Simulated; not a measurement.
**AlGaAs₂: geometry relaxation (part 1 of 2)**

System: AlGaAs₂ (P3m1, 16 atoms in the cell).
Method: DFT LDA, scalar-relativistic, plane waves, PAW, no spin polarisation.

The structure derives from a Materials Project entry. It belongs to a series of runs on one base structure; here: 8 of 8 N sites taken by As, cell and atoms relaxed.

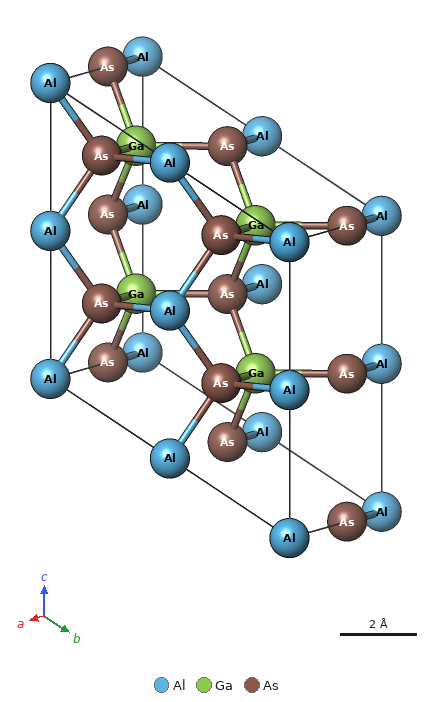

Fig. 1: The starting structure (ball-and-stick view of the cell of the calculation, seen slightly off an axis). An atom can appear more than once, as a periodic image.

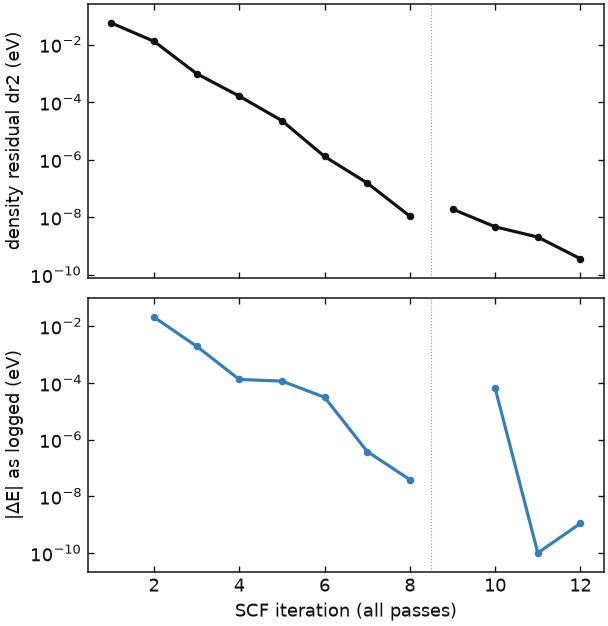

Fig. 2: Convergence of the self-consistent field: density residual dr2 and size of the energy change against the SCF iteration. The dotted lines part the SCF passes of the relaxation: geometry steps, rejected trials and re-solves on a re-selected basis. The passes take 8 and 4 iterations.

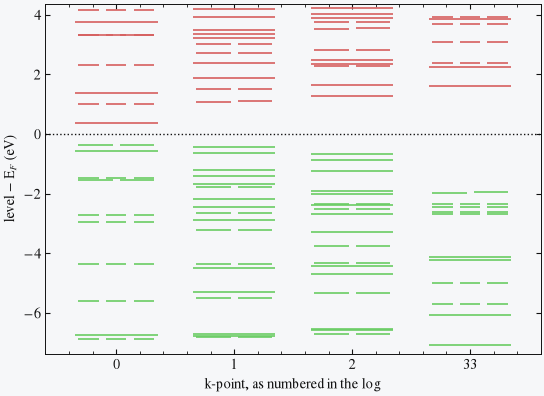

Fig. 3: Kohn–Sham levels near the Fermi level (dotted) at the few k-points that the log prints; levels within 0.02 eV of each other stand side by side. Among these points the highest filled and lowest empty levels are 0.73 eV apart, which is the gap on the mesh.

These pictures come from the run below.

Input
```yaml
crystal:
  lattice:
    - [0.0, 0.0, -6.5226226552]
    - [7.9200070042, 0.0, 0.0]
    - [-3.9600035021, -6.8589272638, 0.0]
  atoms:
    - { symbol: Al, position: [0.0027957914, 0.0, 0.0] }
    - { symbol: Al, position: [0.0027957914, 0.5, 0.0] }
    - { symbol: Al, position: [0.0027957914, 0.0, 0.5] }
    - { symbol: Al, position: [0.0027957914, 0.5, 0.5] }
    - { symbol: Ga, position: [0.5048032116, 0.1666666667, 0.3333333333] }
    - { symbol: Ga, position: [0.5048032116, 0.6666666667, 0.3333333333] }
    - { symbol: Ga, position: [0.5048032116, 0.1666666667, 0.8333333333] }
    - { symbol: Ga, position: [0.5048032116, 0.6666666667, 0.8333333333] }
    - { symbol: As, position: [0.8778345443, 0.1666666667, 0.3333333333] }
    - { symbol: As, position: [0.8778345443, 0.6666666667, 0.3333333333] }
    - { symbol: As, position: [0.8778345443, 0.1666666667, 0.8333333333] }
    - { symbol: As, position: [0.8778345443, 0.6666666667, 0.8333333333] }
    - { symbol: As, position: [0.3781664427, 0.0, 0.0] }
    - { symbol: As, position: [0.3781664427, 0.5, 0.0] }
    - { symbol: As, position: [0.3781664427, 0.0, 0.5] }
    - { symbol: As, position: [0.3781664427, 0.5, 0.5] }
basis:
  ecutwfc: 420
kpoints:
  mp_grid: { grid: [6, 6, 6] }
hamiltonian:
  xc: lda
scf:
  occupations: { method: gaussian, width: 0.02 }
output:
  forces: true
  stress: true
  eigenvalues: true
relax:
  adjacent_minimum: "off"
  f_tol: 0.015
  max_steps: 60
  cell: { stress_tol: 0.15 }
```

Command:
```bash
dft run input.yaml --threads 2 --pin off --max-ram 5120MiB --backend cpu --events-out ev --progress --plain --runs-dir out
```

Log
```
Engine: dft, aarch64-unknown-linux-gnu
Pseudopotentials: kind: paw
Pseudopotential: Al, paw, valence charge 3, recommended cutoff 420 eV (normal), Al.paw
Pseudopotential: Ga, paw, valence charge 13, recommended cutoff 420 eV (normal), Ga.paw
Pseudopotential: As, paw, valence charge 15, recommended cutoff 420 eV (normal), As.paw
Functional definition: SPW92
  exchange = slater_x
  correlation = pw_c
Crystal: 16 atoms, lattice volume = 354.327 Å³
Basis set: ecut = 420 eV, 6915 PW (Γ)
Bands: 111, of which v1, the nominal top of the filled ones, is band 92 counted from 1 (91 counted from 0)
Symmetry: 24 space group operations
Space group: P3m1 (ITA 156), of the structure as read, at distance tolerance 7.1e-5 Å
k-points: 34 of 216 (time reversal used)
Non-local potential: Al, projectors of the file, l = 0: 2, l = 1: 2, l = 2: 1
Non-local potential: Ga, projectors of the file, l = 0: 2, l = 1: 2, l = 2: 3, l = 3: 1
Non-local potential: As, projectors of the file, l = 0: 2, l = 1: 2, l = 2: 3, l = 3: 1
PAW form: soft (Blöchl's): semilocal exchange-correlation on the pseudo side does not see the compensation charge
PAW frozen core: Al, regenerated for the run's functional, and the local potential with it (the file was generated under x = pbe(κ = 0.804, μ = 0.2195149727645171), c = pbe(β = 0.06672455060314922))
PAW frozen core: Ga, regenerated for the run's functional, and the local potential with it (the file was generated under x = pbe(κ = 0.804, μ = 0.2195149727645171), c = pbe(β = 0.06672455060314922))
PAW frozen core: As, regenerated for the run's functional, and the local potential with it (the file was generated under x = pbe(κ = 0.804, μ = 0.2195149727645171), c = pbe(β = 0.06672455060314922))
PAW one-centre angular grid: Al, 110 points (default); XC on 64 Gauss nodes
PAW one-centre angular grid: Ga, 590 points (default); XC on 64 Gauss nodes
PAW one-centre angular grid: As, 590 points (default); XC on 64 Gauss nodes
Initial density: superposition of atomic densities (neutral atoms: chi_scale 0, normalization atom), corrected by the library's trained network
Initial wavefunctions: pseudopotential atomic-orbital guess
Functional: x = slater, c = lda
SCF iter   1: F=—  HF=-55074.996570 eV  |F-HF|=—  |Δ(HF+E_count)|=         —  Δρ=4.45e-3  dr2=5.58e-2  ethr=1.77e-3  ⟨swp⟩=6.2  Hψ=14216  notcnv=0  defer=32
preconditioner: auto → Resta (q_TF=auto, 2.446 Å⁻¹)  ε∞=3.6  [insulator: Δε(μ)=0.699 eV  Ē_g=12.519 eV  σ=0.020 eV  W_gap=1.00  n_scr=82 (ndim 8)  ℏωp=20.1 eV  f_vac=0.041  D(μ)=0.00/eV (n_scr^D=0)  ε∞_Penn≈3.6]
SCF iter   2: F=—  HF=-55074.975661 eV  |F-HF|=—  |Δ(HF+E_count)|=   2.09e-2  Δρ=2.47e-3  dr2=1.29e-2  ethr=3.03e-5  ⟨swp⟩=2.9  Hψ=5929  notcnv=0  defer=427
SCF iter   3: F=—  HF=-55074.973698 eV  |F-HF|=—  |Δ(HF+E_count)|=   1.96e-3  Δρ=5.26e-4  dr2=9.72e-4  ethr=7.02e-6  ⟨swp⟩=2.0  Hψ=5213  notcnv=0  defer=427
SCF iter   4: F=—  HF=-55074.973565 eV  |F-HF|=—  |Δ(HF+E_count)|=   1.33e-4  Δρ=2.20e-4  dr2=1.61e-4  ethr=5.28e-7  ⟨swp⟩=2.0  Hψ=6475  notcnv=0  defer=427
SCF iter   5: F=—  HF=-55074.973449 eV  |F-HF|=—  |Δ(HF+E_count)|=   1.16e-4  Δρ=7.88e-5  dr2=2.26e-5  ethr=8.76e-8  ⟨swp⟩=2.0  Hψ=5114  notcnv=0  defer=427
SCF iter   6: F=—  HF=-55074.973480 eV  |F-HF|=—  |Δ(HF+E_count)|=   3.13e-5  Δρ=1.52e-5  dr2=1.29e-6  ethr=1.23e-8  ⟨swp⟩=2.0  Hψ=6451  notcnv=0  defer=427
SCF iter   7: F=—  HF=-55074.973480 eV  |F-HF|=—  |Δ(HF+E_count)|=   3.83e-7  Δρ=5.80e-6  dr2=1.55e-7  ethr=6.99e-10  ⟨swp⟩=2.0  Hψ=6475  notcnv=0  defer=427
SCF iter   8: F=-55074.973480 eV  HF=-55074.973480 eV  |F-HF|=8.29e-9  |Δ(HF+E_count)|=   3.90e-8  Δρ=1.36e-6  dr2=1.09e-8  ethr=5.43e-11  ⟨swp⟩=9.9  Hψ=18132  notcnv=0
SCF 1 converged in 8 iterations: F = -55074.973480 eV  dr2 = 1.09e-8
  greatest PAW one-centre occupation: 0.999 electrons in one spin orbital (limit 2), on the As atom at site 15 (counted from 0), in its partial waves of l = 2
relax step   1: F+E_penalty+E_count = -55074.97347980 eV  Δ(F+E_penalty+E_count) = +0.000e0 eV  max|allowed force component| = 4.151e-3 eV/Å  Δτ_max = 0.0000 Å  P = +0.006 GPa  Ω = 354.327 Å³  (8 SCF iters, dr2 threshold 1.00e-7 eV, accepted)
Initial density: handed on by an earlier stage of this run
Initial wavefunctions: pseudopotential atomic-orbital guess (no wavefunctions were taken with the density)
iter 1 solved again at ethr=1.38e-7 eV; its pass at ethr=3.10e-3 eV (dr2=2.54e-4 eV) is discarded
SCF iter   1: F=—  HF=-55074.973415 eV  |F-HF|=—  |Δ(HF+E_count)|=         —  Δρ=1.76e-6  dr2=1.92e-8  ethr=1.38e-7  ⟨swp⟩=3.5  Hψ=22993  notcnv=0
eigensolver tolerance schedule: the retry pair's looser diagonalisation over-reported the residual by 13221.26 of it (diagonalisation noise at 1.44 of the residual, at the tolerance the schedule requests for it); recorded, not acted on — ethr = c·dr2/N_el stays at c = 1.0e-1
preconditioner: auto → Resta (q_TF=auto, 2.446 Å⁻¹)  ε∞=3.6  [insulator: Δε(μ)=0.735 eV  Ē_g=12.498 eV  σ=0.020 eV  W_gap=1.00  n_scr=82 (ndim 8)  ℏωp=20.1 eV  f_vac=0.036  D(μ)=0.00/eV (n_scr^D=0)  ε∞_Penn≈3.6]
SCF iter   2: F=—  HF=-55074.973480 eV  |F-HF|=—  |Δ(HF+E_count)|=   6.50e-5  Δρ=1.12e-6  dr2=4.66e-9  ethr=1.05e-11  ⟨swp⟩=3.0  Hψ=8917  notcnv=0
SCF iter   3: F=—  HF=-55074.973480 eV  |F-HF|=—  |Δ(HF+E_count)|=  1.02e-10  Δρ=7.02e-7  dr2=2.05e-9  ethr=1.00e-12  ⟨swp⟩=6.2  Hψ=15415  notcnv=0
SCF iter   4: F=-55074.973480 eV  HF=-55074.973480 eV  |F-HF|=4.87e-10  |Δ(HF+E_count)|=   1.12e-9  Δρ=2.22e-7  dr2=3.62e-10  ethr=1.00e-12  ⟨swp⟩=4.0  Hψ=11755  notcnv=0
SCF 2 converged in 4 iterations: F = -55074.973480 eV  dr2 = 3.62e-10
relax step   2: F+E_penalty+E_count = -55074.97347981 eV  Δ(F+E_penalty+E_count) = -6.905e-9 eV  max|allowed force component| = 4.159e-3 eV/Å  Δτ_max = 0.0000 Å  P = +0.006 GPa  Ω = 354.327 Å³  stress off target by 3.34e-2 GPa  SCF on the basis re-selected at this cell (its energy is not comparable with the rows above)  (4 SCF iters)
basis re-selected at this cell: Δ(F+E_penalty+E_count) = -6.905e-9 eV, ΔP = +0.000 GPa vs the last step (what re-selecting the basis moved, of the pressure what is left beyond the Pulay correction that the steps carried, after the strain that the cell walked since its last selection, with what the two solves' SCF thresholds leave and, on support functions, any second-order correction that the steps lacked; it is no measure of the basis error at this ecutwfc). This SCF's stress stands 3.34e-2 GPa from its target on what of the cell is left free (relax.cell.stress_tol is 1.50e-1 GPa) and its largest allowed force component is 4.16e-3 eV/Å (relax.f_tol is 1.50e-2 eV/Å): within both
SCF converged after 4 iterations
Free energy (F): -55074.973480 eV
Harris-Foulkes:  -55074.973480 eV  (|F-HF|=4.87e-10)
Internal energy: -55074.973480 eV  (E = F + TS)
E sigma→0 (E₀):  -55074.973480 eV
Fermi energy:    7.741706 eV
--- Per-component energies (eV) ---
  E_band       = -2369.157291
  E_kinetic    = 1395.136252
  E_local      = -25494.273755  (includes V_loc(G=0)·N_el)
  E_nonlocal   = -3569.808868
  E_hartree    = 13077.257063
  E_xc         = -1067.572747
  E_vxc        = -992.750957  (∫ρ·V_xc dr)
  E_paw        = -23457.571144  (= ΣΔE_a)
  E_vpaw       = 138.027664  (= ΣTr[D̂ρ^β])
  E_aug_tail   = -0.000416  (compensation charges beyond the density's cutoff)
  E_ewald      = -15981.878489
  E_core_change = 23.738626  (= ΣΔE_core)
  E_smearing   = -0.000000  (= −TS)
  E_closure    = -0.000000  (closes the sum)
  Σ components = -55074.973480   (vs F -55074.973480, Δ=0.00e0)
--- Forces (eV/Å), atoms counted from 1 ---
  atom   1  Al     0.00000000     0.00000000     0.00223239
  atom   2  Al     0.00000000     0.00000000     0.00223239
  atom   3  Al     0.00000000     0.00000000     0.00223239
  atom   4  Al     0.00000000     0.00000000     0.00223239
  atom   5  Ga    -0.00000000    -0.00000000     0.00415863
  atom   6  Ga    -0.00000000    -0.00000000     0.00415863
  atom   7  Ga    -0.00000000    -0.00000000     0.00415863
  atom   8  Ga    -0.00000000    -0.00000000     0.00415863
  atom   9  As    -0.00000000    -0.00000000    -0.00284724
  atom  10  As     0.00000000    -0.00000000    -0.00284724
  atom  11  As    -0.00000000    -0.00000000    -0.00284724
  atom  12  As    -0.00000000    -0.00000000    -0.00284724
  atom  13  As     0.00000000     0.00000000    -0.00354401
  atom  14  As     0.00000000     0.00000000    -0.00354401
  atom  15  As     0.00000000     0.00000000    -0.00354401
  atom  16  As     0.00000000     0.00000000    -0.00354401
  max |Σ_I F_I| component: 9.34e-7 eV/Å
--- Stress (GPa, compression-positive) ---
       -0.007580       0.000000       0.000000
       -0.000000      -0.007580      -0.000000
        0.000000      -0.000000       0.033372
  P = ⅓ Tr σ = 0.0061 GPa (0.061 kbar)
--- Band table (eV; the first three rows and the last of 34) ---
```

The LDA cell relaxation behind this (16 atoms in its input) needed 2.6 min (wall time) on 2 threads of Arm Neoverse V2, with a peak memory of 1.3 GiB. The host was shared, so the time is rough. The program was a development build.
